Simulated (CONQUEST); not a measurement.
# Geometry relaxation, with input and output: WO3 (part 3 of 3)

WO3 (4 atoms in the cell); Kohn-Sham DFT of a periodic cell, LDA-GTH, PseudoDojo NC LDA, no spin polarisation (CONQUEST 1.3); 4×4×4 k-mesh, fermi-dirac of 0.027 eV. The structure derives from a Materials Project entry. It belongs to a series of runs on one base structure; here: atoms moved at random by about 0.05 A.

Geometry of the input (Å; fractional positions):
```
3.8062  0.0000  0.0000
0.0000  3.8062  0.0000
0.0000  0.0000  3.8062
W  0.9946  0.9936  0.9894
O  0.0003  0.9909  0.4978
O  0.0072  0.4905  0.9992
O  0.5125  0.9906  0.0032
```

## Log, continued
```
          Harris-Foulkes Energy            :      -125.446802878423142 Ha
          Harris-Foulkes Energy            :      -125.446802173833674 Ha
          Harris-Foulkes Energy            :      -125.446800495855570 Ha
          Harris-Foulkes Energy            :      -125.446800328121839 Ha
          Harris-Foulkes Energy            :      -125.446800321945148 Ha
          Harris-Foulkes Energy            :      -125.446800316806517 Ha
          Harris-Foulkes Energy            :      -125.446800316806232 Ha
          Harris-Foulkes Energy            :      -125.446800316778820 Ha
      PulayMixSC: Reached SCF tolerance of  0.67376E-07 after      8 iterations
      | Number of electrons      =        32.000016
      |* Harris-Foulkes energy   =      -125.446800316778820 Ha
      |* DFT total energy        =      -125.446800316765490 Ha
      get_E_and_F: Change in energy during last step of electronic optimisation:  0.27413E-10
          Harris-Foulkes Energy            :      -125.446803115034072 Ha
          Harris-Foulkes Energy            :      -125.446802479328142 Ha
          Harris-Foulkes Energy            :      -125.446800622098323 Ha
          Harris-Foulkes Energy            :      -125.446800463409062 Ha
          Harris-Foulkes Energy            :      -125.446800456671781 Ha
          Harris-Foulkes Energy            :      -125.446800451656344 Ha
          Harris-Foulkes Energy            :      -125.446800451654966 Ha
          Harris-Foulkes Energy            :      -125.446800451630608 Ha
      PulayMixSC: Reached SCF tolerance of  0.68882E-07 after      8 iterations
      | Number of electrons      =        32.000018
      |* Harris-Foulkes energy   =      -125.446800451630608 Ha
      |* DFT total energy        =      -125.446800451616269 Ha
      get_E_and_F: Change in energy during last step of electronic optimisation:  0.24357E-10

      safemin_full: Interpolating minimum

          Harris-Foulkes Energy            :      -125.446803428080486 Ha
          Harris-Foulkes Energy            :      -125.446802941314701 Ha
          Harris-Foulkes Energy            :      -125.446801545440351 Ha
          Harris-Foulkes Energy            :      -125.446801426227722 Ha
          Harris-Foulkes Energy            :      -125.446801421018108 Ha
          Harris-Foulkes Energy            :      -125.446801417261085 Ha
          Harris-Foulkes Energy            :      -125.446801417258968 Ha
          Harris-Foulkes Energy            :      -125.446801417242682 Ha
      PulayMixSC: Reached SCF tolerance of  0.61221E-07 after      8 iterations
      | Number of electrons      =        32.000017
      |* Harris-Foulkes energy   =      -125.446801417242682 Ha
      |* DFT total energy        =      -125.446801417231072 Ha

      force: Forces on atoms (Ha/a0)
      force:  Atom   X              Y              Z
      force:     1  -0.0000498241   0.0000511765  -0.0004785409
      force:     2  -0.0000308184  -0.0000018378  -0.0000394252
      force:     3  -0.0001741147   0.0005957245  -0.0000652590
      force:     4  -0.0001947026  -0.0002085394   0.0004409094

      force: Maximum force :        0.00059572(Ha/a0) on atom         3 in y direction
      force: Force Residual:        0.00047483 Ha/a0
      force: Total stress:         -1.11930818    -1.57538766    -0.98259634 GPa
      force: Average pressure:      1.22576406 GPa

      get_E_and_F: Change in energy during last step of electronic optimisation:  0.16286E-10

      safemin_full: exit after    3 iterations with enthalpy     -125.4340721803 Ha

      Simulation cell dimensions:     7.2505 a0 x     7.1424 a0 x     7.2319 a0

      Atomic coordinates (a0)
         Atom         X         Y         Z  Species
            1    7.0643    0.0564    7.0308        1
            2    0.1060    7.0160    3.6282        2
            3    0.1377    3.4967    0.0993        2
            4    3.6734    7.0335    0.0498        2

    GeomOpt - Iter:    7 MaxF:   0.00059572 Ha/a0 H:    -125.43407218 Ha MaxS:   0.57538766 GPa/
    Force Residual:              0.00047483 Ha/a0
    Maximum force:               0.00059572 Ha/a0
    Force tolerance:             0.00050000 Ha/a0
    Maximum stress:              0.57538766 GPa
    Stress tolerance:            0.20000000 GPa
    Change in stress:            0.02961633 GPa
    Enthalpy change:            -0.00001077 Ha
    Enthalpy tolerance:          0.00001000 Ha

      safemin_full: seeking bracketing triplet of points

          Harris-Foulkes Energy            :      -125.446817134288921 Ha
          Harris-Foulkes Energy            :      -125.446816799100475 Ha
          Harris-Foulkes Energy            :      -125.446816543896176 Ha
          Harris-Foulkes Energy            :      -125.446816501044054 Ha
          Harris-Foulkes Energy            :      -125.446816500693600 Ha
          Harris-Foulkes Energy            :      -125.446816499012940 Ha
      PulayMixSC: Reached SCF tolerance of  0.92712E-07 after      6 iterations
      | Number of electrons      =        32.000017
      |* Harris-Foulkes energy   =      -125.446816499012940 Ha
      |* DFT total energy        =      -125.446816499005337 Ha
      get_E_and_F: Change in energy during last step of electronic optimisation:  0.16807E-08
          Harris-Foulkes Energy            :      -125.446824938106232 Ha
          Harris-Foulkes Energy            :      -125.446824607045514 Ha
          Harris-Foulkes Energy            :      -125.446824343998856 Ha
          Harris-Foulkes Energy            :      -125.446824301429444 Ha
          Harris-Foulkes Energy            :      -125.446824301041772 Ha
          Harris-Foulkes Energy            :      -125.446824299350638 Ha
      PulayMixSC: Reached SCF tolerance of  0.91814E-07 after      6 iterations
      | Number of electrons      =        32.000018
      |* Harris-Foulkes energy   =      -125.446824299350638 Ha
      |* DFT total energy        =      -125.446824299343305 Ha
      get_E_and_F: Change in energy during last step of electronic optimisation:  0.16911E-08

      safemin_full: Interpolating minimum

          Harris-Foulkes Energy            :      -125.446817815404330 Ha
          Harris-Foulkes Energy            :      -125.446817517328896 Ha
          Harris-Foulkes Energy            :      -125.446817291359139 Ha
          Harris-Foulkes Energy            :      -125.446817253848224 Ha
          Harris-Foulkes Energy            :      -125.446817253572874 Ha
          Harris-Foulkes Energy            :      -125.446817252090483 Ha
      PulayMixSC: Reached SCF tolerance of  0.86232E-07 after      6 iterations
      | Number of electrons      =        32.000017
      |* Harris-Foulkes energy   =      -125.446817252090483 Ha
      |* DFT total energy        =      -125.446817252084116 Ha

      force: Forces on atoms (Ha/a0)
      force:  Atom   X              Y              Z
      force:     1   0.0003104874   0.0003201782  -0.0001202897
      force:     2  -0.0000929546   0.0000579341   0.0000234093
      force:     3  -0.0004917197  -0.0000093641  -0.0003696421
      force:     4  -0.0000402422  -0.0001443149   0.0003916006

      force: Maximum force :        0.00049172(Ha/a0) on atom         3 in x direction
      force: Force Residual:        0.00044166 Ha/a0
      force: Total stress:         -1.13454522    -1.04792749    -0.92410274 GPa
      force: Average pressure:      1.03552515 GPa

      get_E_and_F: Change in energy during last step of electronic optimisation:  0.14824E-08

      safemin_full: exit after    3 iterations with enthalpy     -125.4340763384 Ha

      Simulation cell dimensions:     7.2501 a0 x     7.1497 a0 x     7.2315 a0

      Atomic coordinates (a0)
         Atom         X         Y         Z  Species
            1    7.0628    0.0606    7.0305        1
            2    0.1054    7.0221    3.6282        2
            3    0.1365    3.5013    0.1023        2
            4    3.6716    7.0407    0.0495        2

    GeomOpt - Iter:    8 MaxF:   0.00049172 Ha/a0 H:    -125.43407634 Ha MaxS:   0.13454522 GPa/
    Force Residual:              0.00044166 Ha/a0
    Maximum force:               0.00049172 Ha/a0
    Force tolerance:             0.00050000 Ha/a0
    Maximum stress:              0.13454522 GPa
    Stress tolerance:            0.20000000 GPa
    Change in stress:            0.21142412 GPa
    Enthalpy change:            -0.00000416 Ha
    Enthalpy tolerance:          0.00001000 Ha

    GeomOpt converged in    8 iterations
    full_cg_run: Maximum stress below threshold:            0.13454522 GPa
    full_cg_run: Maximum force below threshold:             0.00049172 Ha/a0

    BIBLIOGRAPHY: Please consider citing the following references in the conquest.bib file

    CONQUEST:         Bowler2002pt, Miyazaki2004, Nakata2020
    Basis:            Bowler2019
    DM:               Bowler:2006xr
    Pseudopotentials: Hamann2013, Bowler2019
    Cell optimisation:Pfrommer1997

    Warnings written to file Conquest_warnings; please check
```

## File coords.dat
```
    7.1926845517     0.0000000000     0.0000000000
    0.0000000000     7.1926845517     0.0000000000
    0.0000000000     0.0000000000     7.1926845517
4
  7.1538584405   7.1465866365   7.1166866468 1 T T T
  0.0019060614   7.1274109394   3.5801946991 2 T T T
  0.0517657507   3.5277384506   7.1866067333 2 T T T
  3.6860350522   7.1247568388   0.0230093979 2 T T T
```

## File coord_next.dat
```
      7.25009024199056373      0.00000000000000000      0.00000000000000000
      0.00000000000000000      7.14968829060744504      0.00000000000000000
      0.00000000000000000      0.00000000000000000      7.23148872775652052
       4
      7.06277265732701842      0.06064490672085292      7.03050461230068979     1  T  T  T
      0.10536086707663679      7.02205617779622582      3.62822927441154608     2  T  T  T
      0.13648382408403087      3.50125770500479128      0.10225291911279968     2  T  T  T
      3.67162714051542682      7.04070580245690003      0.04952661935329583     2  T  T  T
```

## Trajectory as extended XYZ (Å, eV, eV/Å), 9 frames, from step=0 to step=8
```
4
Lattice="3.8062 0.0000 0.0000 0.0000 3.8062 0.0000 0.0000 0.0000 3.8062" Properties=species:S:1:pos:R:3:forces:R:3 step=0 energy=-3413.45845
W     3.7857    3.7818    3.7660   -0.6180   0.2068  -0.7374
O     0.0010    3.7717    1.8946    0.4717  -0.0698   0.4344
O     0.0274    1.8668    3.8030    0.4567  -0.1147   0.1853
O     1.9506    3.7703    0.0122   -0.2967  -0.0684   0.1408
4
Lattice="3.8195 0.0000 0.0000 0.0000 3.8019 0.0000 0.0000 0.0000 3.8016" Properties=species:S:1:pos:R:3:forces:R:3 step=1 energy=-3413.53587
W     3.7601    3.7905    3.7154   -0.4521   0.2117  -0.0289
O     0.0306    3.7631    1.9193    0.2143  -0.1386  -0.5459
O     0.0561    1.8575    0.0083    0.1517   0.0187   0.3432
O     1.9388    3.7617    0.0209    0.1355  -0.1192   0.2425
4
Lattice="3.8270 0.0000 0.0000 0.0000 3.7928 0.0000 0.0000 0.0000 3.8229" Properties=species:S:1:pos:R:3:forces:R:3 step=2 energy=-3413.57410
W     3.7271    0.0048    3.7130    0.2085   0.1179   0.0360
O     0.0551    3.7453    1.9166    0.0206  -0.1050  -0.1379
O     0.0772    1.8506    0.0305   -0.0495   0.0683   0.0868
O     1.9404    3.7449    0.0370   -0.1374  -0.0943   0.0253
4
Lattice="3.8350 0.0000 0.0000 0.0000 3.7860 0.0000 0.0000 0.0000 3.8294" Properties=species:S:1:pos:R:3:forces:R:3 step=3 energy=-3413.57850
W     3.7357    0.0104    3.7173   -0.0106   0.0767  -0.0590
O     0.0590    3.7344    1.9140   -0.0464  -0.0749   0.1116
O     0.0787    1.8489    0.0360   -0.0754   0.0436   0.0309
O     1.9401    3.7345    0.0399    0.1543  -0.0563  -0.0657
4
Lattice="3.8399 0.0000 0.0000 0.0000 3.7752 0.0000 0.0000 0.0000 3.8307" Properties=species:S:1:pos:R:3:forces:R:3 step=4 energy=-3413.58033
W     3.7404    0.0180    3.7140    0.0090   0.0082   0.0641
O     0.0591    3.7171    1.9167   -0.0170  -0.0379   0.0162
O     0.0756    1.8470    0.0413   -0.0083   0.0418   0.0263
O     1.9480    3.7185    0.0383   -0.0086  -0.0108  -0.0574
4
Lattice="3.8389 0.0000 0.0000 0.0000 3.7746 0.0000 0.0000 0.0000 3.8292" Properties=species:S:1:pos:R:3:forces:R:3 step=5 energy=-3413.58069
W     3.7403    0.0206    3.7169    0.0148   0.0455   0.0127
O     0.0577    3.7117    1.9179   -0.0012   0.0036   0.0249
O     0.0740    1.8510    0.0448    0.0048  -0.0571   0.0248
O     1.9482    3.7156    0.0330   -0.0418   0.0254  -0.0170
4
Lattice="3.8384 0.0000 0.0000 0.0000 3.7756 0.0000 0.0000 0.0000 3.8273" Properties=species:S:1:pos:R:3:forces:R:3 step=6 energy=-3413.58088
W     3.7411    0.0248    3.7182   -0.0443   0.0293   0.0007
O     0.0568    3.7103    1.9196    0.0006   0.0102  -0.0311
O     0.0735    1.8503    0.0483   -0.0033  -0.0180   0.0236
O     1.9456    3.7169    0.0290    0.0184   0.0158   0.0124
4
Lattice="3.8368 0.0000 0.0000 0.0000 3.7796 0.0000 0.0000 0.0000 3.8270" Properties=species:S:1:pos:R:3:forces:R:3 step=7 energy=-3413.58137
W     3.7383    0.0299    3.7205   -0.0026   0.0026  -0.0246
O     0.0561    3.7127    1.9200   -0.0016  -0.0001  -0.0020
O     0.0729    1.8504    0.0525   -0.0090   0.0306  -0.0034
O     1.9439    3.7220    0.0263   -0.0100  -0.0107   0.0227
4
Lattice="3.8366 0.0000 0.0000 0.0000 3.7835 0.0000 0.0000 0.0000 3.8267" Properties=species:S:1:pos:R:3:forces:R:3 step=8 energy=-3413.58180
W     3.7375    0.0321    3.7204    0.0160   0.0165  -0.0062
O     0.0558    3.7159    1.9200   -0.0048   0.0030   0.0012
O     0.0722    1.8528    0.0541   -0.0253  -0.0005  -0.0190
O     1.9429    3.7258    0.0262   -0.0021  -0.0074   0.0201
```

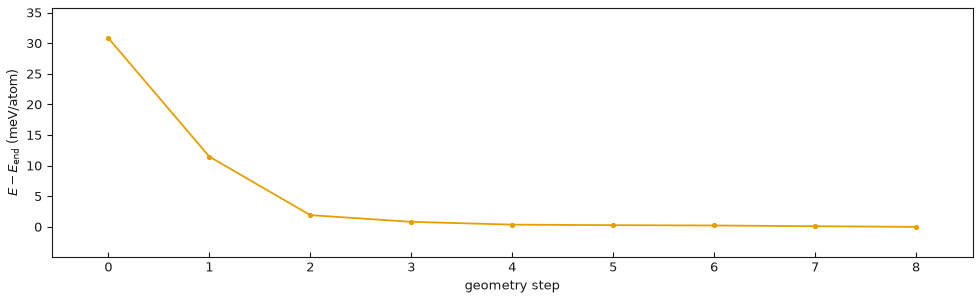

**Figure 1.** Progress of the relaxation, step by step (steps are counted from 0).

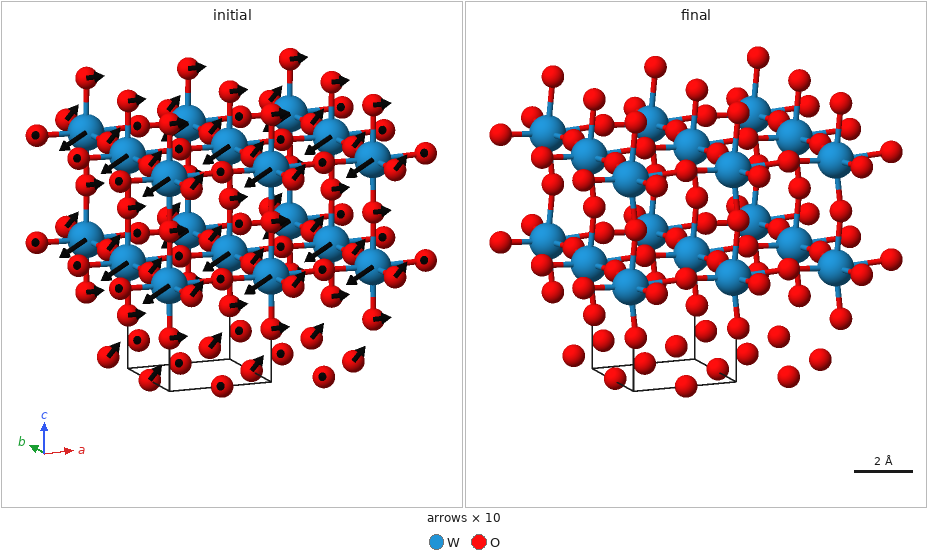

**Figure 2.** Before (left) and after (right) the relaxation, at one scale (ball-and-stick view of the cell of the calculation, repeated 2 × 2 × 2, with bonded neighbours outside it, seen slightly off an axis). The black arrows give the displacements (without the part carried along by the change of the cell), magnified 10 times. The largest move relative to the cell is that of W1, 0.12 Å. Largest moves by element: W 0.12 Å, O 0.07 Å. Cell: a 3.806 → 3.837 Å (+0.8 %), b 3.806 → 3.783 Å (−0.6 %), c 3.806 → 3.827 Å (+0.5 %). Volume +0.7 %. Among the contacts that change: W1–O2 1.935 → 2.035 Å, W1–O4 1.972 → 2.048 Å, W1–O3 1.916 → 1.977 Å. Among the angles that change: W1–O3–W1 176.4° → 165.8°, O3–W1–O3 176.4° → 165.8°, O2–W1–O2 178.6° → 169.0°. The space group stays P1 (No. 1). Over 8 geometry steps the energy falls by 30.8 meV per atom. The largest force component goes from 0.74 to 0.025 eV/Å. (Atoms are counted from 1 in the order of the input.)

## Summary

```csv
quantity,value
outcome,converged
space group (tolerance 0.01 Å),P1 (1)
electrons treated,32
free energy,−3413.5818 eV
Fermi energy,−7.517 eV
gap on the k-point mesh,1.28 eV
pressure,1.04 GPa
final volume,55.55 Å³
largest force (length of the vector) at the end,0.032 eV/Å
final cell,"a = 3.837 Å, b = 3.783 Å, c = 3.827 Å, α = 90.00°, β = 90.00°, γ = 90.00°"
hardware,"1 thread of Intel Xeon @ 2.50GHz (Skylake/Cascade Lake), 16 GiB of memory available, shared host"
```

## Remarks

Further notes kept with the run: read_and_write: Functional in input file differs to pseudopotential but proceeding: 2 -1012. Spin–orbit coupling is left out, which matters for W.
